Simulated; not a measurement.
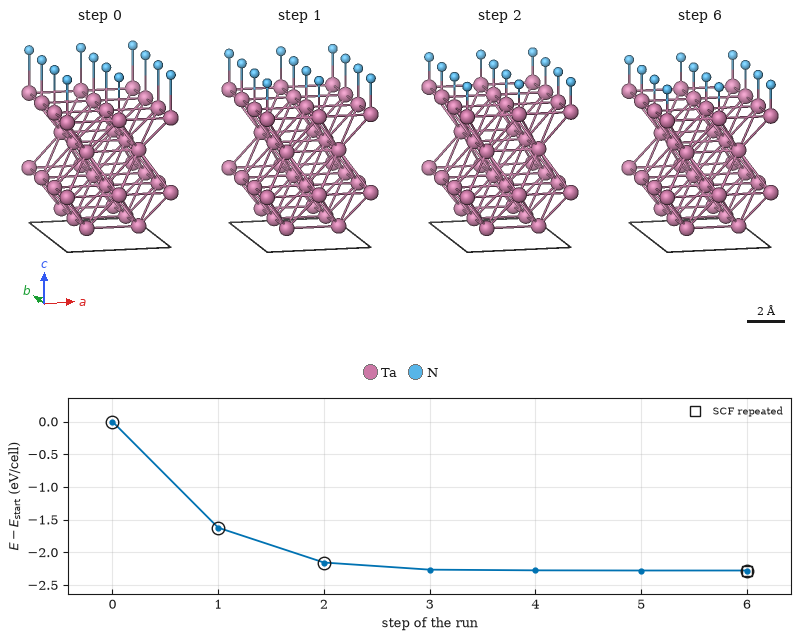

Frames of a constrained relaxation of a slab of composition Ta$_{4}$N (cut from the Fm-3m phase), marked on the history of the run. A ball-and-stick model of the 2 × 3 repeat of the cell, outlined in the plane, without the vacuum, seen slightly off an axis.

Case: N put at a top Ta site. The slab is the (1 0 0) face of Ta with N on it. 2 atoms are held fixed.

Method: DFT PBEsol, scalar-relativistic, plane waves, PAW.

Input file:
```yaml
crystal:
  lattice:
    - [2.9525883348, 0.0, 0.0]
    - [0.0, 2.9525883348, 0.0]
    - [0.0, 0.0, 25.2633857008]
  atoms:
    - { symbol: Ta, position: [0.5, 0.5, 0.3364552994] }
    - { symbol: Ta, position: [0.0, 0.0, 0.4190964489] }
    - { symbol: Ta, position: [0.5, 0.5, 0.5065613038] }
    - { symbol: Ta, position: [0.0, 0.0, 0.585864131] }
    - { symbol: "N", position: [0.0, 0.0, 0.6816549339] }
basis:
  ecutwfc: 420
kpoints:
  mp_grid: { grid: [10, 10, 1] }
hamiltonian:
  xc: pbesol
scf:
  occupations: { method: gaussian, width: 0.1 }
output:
  forces: true
  eigenvalues: true
  write_density: true
  write_potential: true
  elf: true
  volumetric_format: npy
relax:
  adjacent_minimum: "off"
  f_tol: 0.03
  max_steps: 70
  constraints: [{ sites: [0, 1] }]
efield:
  axis: 3
  dipole_correction: true
  ramp_width: 0.04
```

Launched with:
```bash
dft run input.yaml --threads 2 --pin off --max-ram 5120MiB --backend cpu --events-out ev --progress --plain --runs-dir out
```

What happens along the run?

N5 moves most: 0.55 Å along the normal (−c). Largest moves by element: N 0.55 Å, Ta 0.11 Å. The cell stays as it was. Some distances before and after: Ta4–N5 2.420 → 1.767 Å, Ta3–Ta4 2.894 → 2.994 Å, Ta2–Ta3 3.040 → 3.014 Å. The energy falls by 2.277 eV per cell of the calculation in 5 accepted moves (6 points after the start). Largest force component left free by the constraints: 4.5 eV/Å at the start, 0.0058 eV/Å at the end. 1 step only repeated the SCF at the same geometry. Cost: 28 s on 2 threads of Intel(R) Xeon(R) 6975P-C (Granite Rapids), with other jobs on the host, peak memory 0.55 GiB. From step 0 to 1: Ta and N atoms move most (0.19 Å), energy −1.622 eV per cell of the calculation. From step 1 to 2: N5 moves most (0.19 Å), energy −0.533 eV per cell of the calculation. From step 2 to 6: Ta4 moves most (0.22 Å), energy −0.122 eV per cell of the calculation.

```tsv
step	E − E(0), meV/atom	largest force component, eV/Å	note
0	0.00	4.4539	
1	-324.46	3.9332	
2	-431.00	2.4947	
3	-452.84	0.4263	
4	-454.91	0.1693	
5	-455.42	0.0049	
6	-455.42	0.0058	same geometry, SCF repeated
```

Limits of the set-up: the cell has an odd number of electrons but was run without spin polarisation; the periodic images lie only 3.0 Å apart, so the values are limited by the cell's size.
